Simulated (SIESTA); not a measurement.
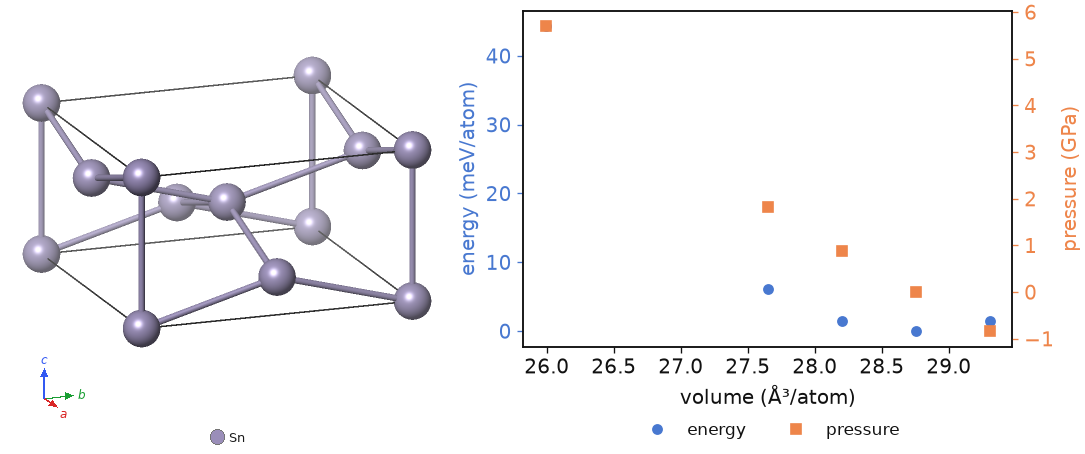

Plotted: energy and pressure against volume for Sn, space group I4_1/amd (No. 141). The conventional cell is drawn beside the plot.

Cell as given: a = 4.455 Å, b = 4.455 Å, c = 4.455 Å, α = 97.40°, β = 97.40°, γ = 137.92°; 2 atoms.

Method: DFT in numerical atomic orbitals with pseudopotentials, no spin polarisation; energies at scaled volumes of the given cell, shape and fractions fixed, counted from the fit's minimum, third-order Birch-Murnaghan fit (SIESTA 5.4.2). Level: PBE.

k mesh 9×9×9; occupations Fermi–Dirac; smearing width 0.05 eV; potentials PseudoDojo 0.4 standard, converted to PSML, two zetas on semicore shells; program settings basis TZDP, mesh cutoff 500 Ry.

The points at volume 26.54 Å³/atom and 27.10 Å³/atom are left out of the plot. What values does the calculation give there?

```json
{"volume (Å³/atom)": "26.54", "energy (meV/atom)": "27.17", "pressure (GPa)": "4.31"}
{"volume (Å³/atom)": "27.10", "energy (meV/atom)": "14.46", "pressure (GPa)": "3.05"}
```

Note: mulliken charges mean little with such far-reaching orbitals; the atomic fractions, and in a volume scan the shape, are frozen while scaling, which makes layered, chain and framework solids too stiff.

Time and hardware: the PBE equation of state behind this (2 atoms in its input) needed 16 min (wall time) on one thread of Intel Xeon 6975P-C (Granite Rapids). The host was shared with other jobs, which can slow a run.
